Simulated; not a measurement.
# Field-gradient calculation, with input and output: WSe2 (part 2 of 2)

The same run, continued: WSe2 (6 atoms in the cell); DFT, PBE, PAW with the program's default frozen-core files, scalar-relativistic, no spin polarisation; cutoff 420 eV, 11×11×3 k-mesh, Fermi–Dirac smearing of 0.08 eV. The structure derives from an entry of the Crystallography Open Database. It belongs to a series of runs on one base structure; here: zz strain of -1 %, PAW files.

Geometry of the input (Å; fractional positions):
```
3.2900  0.0000  0.0000
-1.6450  2.8492  0.0000
0.0000  0.0000  12.8403
W  0.3333  0.6667  0.2500
W  0.6667  0.3333  0.7500
Se 0.3333  0.6667  0.6210
Se 0.6667  0.3333  0.1210
Se 0.3333  0.6667  0.8790
Se 0.6667  0.3333  0.3790
```

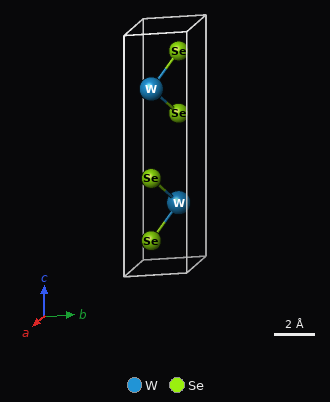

**Figure 1.** The structure as given in the input (ball-and-stick view of the cell of the calculation, seen slightly off an axis).

Log, continued:
```
  k-point 1: bands = ["-61.1002", "-61.1002", "-34.7215", "-34.7215", "-34.7215", "-34.7215", "-34.7209", "-34.7209", "-34.7208", "-34.7208", "-34.6911", "-34.6911", "-34.6909", "-34.6909", "-34.6897", "-34.6897", "-34.6896", "-34.6896", "-34.6784", "-34.6783", "-34.6760", "-34.6758", "-25.3946", "-25.3946", "-25.2694", "-25.2694", "-25.2694", "-25.2694", "-2.1634", "-2.0361", "-0.8650", "-0.6458", "6.1716", "6.7224", "10.0742", "10.3739", "10.3739", "10.3831", "10.3831", "11.1262", "11.5248", "11.5248", "11.5545", "11.5545", "12.7982", "13.1209", "15.7835", "15.7835", "15.7997", "15.7997", "15.9759", "15.9759", "16.0799", "16.0799", "17.8369", "18.1483"]
  k-point 2: bands = ["-61.0994", "-61.0994", "-34.7215", "-34.7214", "-34.7212", "-34.7211", "-34.7209", "-34.7209", "-34.7205", "-34.7205", "-34.6912", "-34.6912", "-34.6909", "-34.6909", "-34.6900", "-34.6899", "-34.6897", "-34.6895", "-34.6783", "-34.6780", "-34.6758", "-34.6756", "-25.3906", "-25.3906", "-25.2886", "-25.2885", "-25.2738", "-25.2738", "-2.0902", "-1.8290", "-0.9229", "-0.4902", "6.1047", "7.2580", "9.3933", "9.9917", "10.0250", "10.4864", "10.5140", "10.9878", "11.2954", "11.3629", "11.5092", "12.0971", "12.3330", "12.9845", "15.5271", "15.5581", "15.6260", "15.7192", "15.7295", "15.9731", "15.9794", "16.0816", "18.3739", "18.8859"]
  k-point 31: bands = ["-61.0886", "-61.0886", "-34.7200", "-34.7200", "-34.7189", "-34.7188", "-34.7179", "-34.7179", "-34.7179", "-34.7179", "-34.6931", "-34.6928", "-34.6920", "-34.6919", "-34.6909", "-34.6908", "-34.6908", "-34.6907", "-34.6762", "-34.6761", "-34.6734", "-34.6734", "-25.4591", "-25.4591", "-25.4053", "-25.4053", "-25.3384", "-25.3384", "0.1851", "0.2058", "0.3279", "0.3478", "7.2291", "7.2721", "7.3362", "7.4129", "8.5104", "8.5356", "8.8447", "8.9370", "9.5655", "9.6660", "10.4541", "10.5912", "12.6257", "12.7544", "14.5456", "14.5494", "15.4020", "15.9687", "16.2044", "16.3210", "17.4663", "17.7136", "18.8753", "19.1392"]
```

File rho_z.tsv:
```
# z_ang	rho[e/angstrom^3]
# format = dft-planar-average/11
# lattice	3.289998450	-0.000000000	0.000000000
# lattice	-1.644999225	2.849222237	0.000000000
# lattice	0.000000000	0.000000000	12.840300000
# sites	6
# site	74	0.000000000	1.899481491	3.210075000
# site	74	1.644999225	0.949740745	9.630225000
# site	34	0.000000000	1.899481491	7.973826300
# site	34	1.644999225	0.949740745	1.553676300
# site	34	0.000000000	1.899481491	11.286623700
# site	34	1.644999225	0.949740745	4.866473700
0.000000	5.303111e-2
0.142670	5.762345e-2
0.285340	7.274779e-2
0.428010	9.945094e-2
0.570680	1.410211e-1
0.713350	1.982992e-1
0.856020	2.842863e-1
0.998690	4.423962e-1
1.141360	7.525331e-1
1.284030	1.275828e0
1.426700	1.861200e0
1.569370	2.100040e0
1.712040	1.785394e0
1.854710	1.216279e0
1.997380	7.722530e-1
2.140050	5.467932e-1
2.282720	4.734093e-1
2.425390	5.020435e-1
2.568060	6.135866e-1
2.710730	7.861745e-1
2.853400	9.644501e-1
2.996070	1.086956e0
3.138740	1.138529e0
3.281410	1.138529e0
3.424080	1.086956e0
3.566750	9.644501e-1
3.709420	7.861745e-1
3.852090	6.135866e-1
3.994760	5.020435e-1
4.137430	4.734093e-1
4.280100	5.467932e-1
4.422770	7.722530e-1
4.565440	1.216279e0
4.708110	1.785394e0
4.850780	2.100040e0
4.993450	1.861200e0
5.136120	1.275828e0
5.278790	7.525331e-1
5.421460	4.423962e-1
5.564130	2.842863e-1
5.706800	1.982992e-1
5.849470	1.410211e-1
5.992140	9.945094e-2
6.134810	7.274779e-2
6.277480	5.762345e-2
6.420150	5.303111e-2
6.562820	5.762345e-2
6.705490	7.274779e-2
6.848160	9.945094e-2
6.990830	1.410211e-1
7.133500	1.982992e-1
7.276170	2.842863e-1
7.418840	4.423962e-1
7.561510	7.525331e-1
7.704180	1.275828e0
7.846850	1.861200e0
7.989520	2.100040e0
8.132190	1.785394e0
8.274860	1.216279e0
8.417530	7.722530e-1
8.560200	5.467932e-1
8.702870	4.734093e-1
8.845540	5.020435e-1
8.988210	6.135866e-1
9.130880	7.861745e-1
9.273550	9.644501e-1
9.416220	1.086956e0
9.558890	1.138529e0
9.701560	1.138529e0
9.844230	1.086956e0
9.986900	9.644501e-1
10.129570	7.861745e-1
10.272240	6.135866e-1
10.414910	5.020435e-1
10.557580	4.734093e-1
10.700250	5.467932e-1
10.842920	7.722530e-1
10.985590	1.216279e0
11.128260	1.785394e0
11.270930	2.100040e0
11.413600	1.861200e0
11.556270	1.275828e0
11.698940	7.525331e-1
11.841610	4.423962e-1
11.984280	2.842863e-1
12.126950	1.982992e-1
12.269620	1.410211e-1
12.412290	9.945094e-2
12.554960	7.274779e-2
12.697630	5.762345e-2
```

File v_z.tsv:
```
# z_ang	v_es[eV]	v_tot[eV]
# format = dft-planar-average/11
# xc	pbe
# density_cutoff_ev	1680
# datasets	W=:simpson_from_first_knot:soft	Se=:simpson_from_first_knot:soft
# lattice	3.289998450	-0.000000000	0.000000000
# lattice	-1.644999225	2.849222237	0.000000000
# lattice	0.000000000	0.000000000	12.840300000
# sites	6
# site	74	0.000000000	1.899481491	3.210075000
# site	74	1.644999225	0.949740745	9.630225000
# site	34	0.000000000	1.899481491	7.973826300
# site	34	1.644999225	0.949740745	1.553676300
# site	34	0.000000000	1.899481491	11.286623700
# site	34	1.644999225	0.949740745	4.866473700
0.000000	1.692256e1	1.121095e1
0.142670	1.682510e1	1.096918e1
0.285340	1.650859e1	1.022876e1
0.428010	1.592374e1	9.033289e0
0.570680	1.487380e1	7.251148e0
0.713350	1.315458e1	4.684410e0
0.856020	1.124302e1	1.913302e0
0.998690	9.810191e0	-3.458452e-1
1.141360	8.949248e0	-2.010525e0
1.284030	8.444897e0	-3.233413e0
1.426700	8.127440e0	-4.092153e0
1.569370	7.912009e0	-4.616036e0
1.712040	7.721065e0	-4.876219e0
1.854710	7.507952e0	-4.957857e0
1.997380	7.242802e0	-4.981215e0
2.140050	6.990319e0	-5.024272e0
2.282720	6.693076e0	-5.277774e0
2.425390	5.936507e0	-6.193004e0
2.568060	4.263026e0	-8.260291e0
2.710730	1.870183e0	-1.124198e1
2.853400	-4.923816e-1	-1.421820e1
2.996070	-2.309860e0	-1.651629e1
3.138740	-3.290044e0	-1.775678e1
3.281410	-3.290044e0	-1.775678e1
3.424080	-2.309860e0	-1.651629e1
3.566750	-4.923816e-1	-1.421820e1
3.709420	1.870183e0	-1.124198e1
3.852090	4.263026e0	-8.260291e0
3.994760	5.936507e0	-6.193004e0
4.137430	6.693076e0	-5.277774e0
4.280100	6.990319e0	-5.024272e0
4.422770	7.242802e0	-4.981215e0
4.565440	7.507952e0	-4.957857e0
4.708110	7.721065e0	-4.876219e0
4.850780	7.912009e0	-4.616036e0
4.993450	8.127440e0	-4.092153e0
5.136120	8.444897e0	-3.233413e0
5.278790	8.949248e0	-2.010525e0
5.421460	9.810191e0	-3.458452e-1
5.564130	1.124302e1	1.913302e0
5.706800	1.315458e1	4.684410e0
5.849470	1.487380e1	7.251148e0
5.992140	1.592374e1	9.033289e0
6.134810	1.650859e1	1.022876e1
6.277480	1.682510e1	1.096918e1
6.420150	1.692256e1	1.121095e1
6.562820	1.682510e1	1.096918e1
6.705490	1.650859e1	1.022876e1
6.848160	1.592374e1	9.033289e0
6.990830	1.487380e1	7.251148e0
7.133500	1.315458e1	4.684410e0
7.276170	1.124302e1	1.913302e0
7.418840	9.810191e0	-3.458452e-1
7.561510	8.949248e0	-2.010525e0
7.704180	8.444897e0	-3.233413e0
7.846850	8.127440e0	-4.092153e0
7.989520	7.912009e0	-4.616036e0
8.132190	7.721065e0	-4.876219e0
8.274860	7.507952e0	-4.957857e0
8.417530	7.242802e0	-4.981215e0
8.560200	6.990319e0	-5.024272e0
8.702870	6.693076e0	-5.277774e0
8.845540	5.936507e0	-6.193004e0
8.988210	4.263026e0	-8.260291e0
9.130880	1.870183e0	-1.124198e1
9.273550	-4.923816e-1	-1.421820e1
9.416220	-2.309860e0	-1.651629e1
9.558890	-3.290044e0	-1.775678e1
9.701560	-3.290044e0	-1.775678e1
9.844230	-2.309860e0	-1.651629e1
9.986900	-4.923816e-1	-1.421820e1
10.129570	1.870183e0	-1.124198e1
10.272240	4.263026e0	-8.260291e0
10.414910	5.936507e0	-6.193004e0
10.557580	6.693076e0	-5.277774e0
10.700250	6.990319e0	-5.024272e0
10.842920	7.242802e0	-4.981215e0
10.985590	7.507952e0	-4.957857e0
11.128260	7.721065e0	-4.876219e0
11.270930	7.912009e0	-4.616036e0
11.413600	8.127440e0	-4.092153e0
11.556270	8.444897e0	-3.233413e0
11.698940	8.949248e0	-2.010525e0
11.841610	9.810191e0	-3.458452e-1
11.984280	1.124302e1	1.913302e0
12.126950	1.315458e1	4.684410e0
12.269620	1.487380e1	7.251148e0
12.412290	1.592374e1	9.033289e0
12.554960	1.650859e1	1.022876e1
12.697630	1.682510e1	1.096918e1
```

Key numbers:

| quantity | value |
| --- | --- |
| outcome | converged |
| space group (tolerance 0.01 Å) | P6₃/mmc (194) |
| electrons treated | 92 |
| free energy | −42649.1653 eV |
| Fermi energy | 13.617 eV |
| pressure | 5.40 GPa |
| field gradient V_zz (10²¹ V/m²) | W −18.06, W −18.06, Se −8.25, Se −8.25, Se −8.25, Se −8.25 |
| largest force (length of the vector) | 0.455 eV/Å |
| hardware | 2 threads of Arm Neoverse V1, 24 GiB of memory available, shared host |
| wall time | 9.5 s (CPU time 18 s) |
| peak memory | 0.56 GiB |

Remarks:

Warnings of the run: the field gradients leave out spin–orbit coupling. Spin–orbit coupling is left out, which matters for W. The cell is under a pressure of 5.4 GPa at this level, so it is not at its volume of zero pressure.
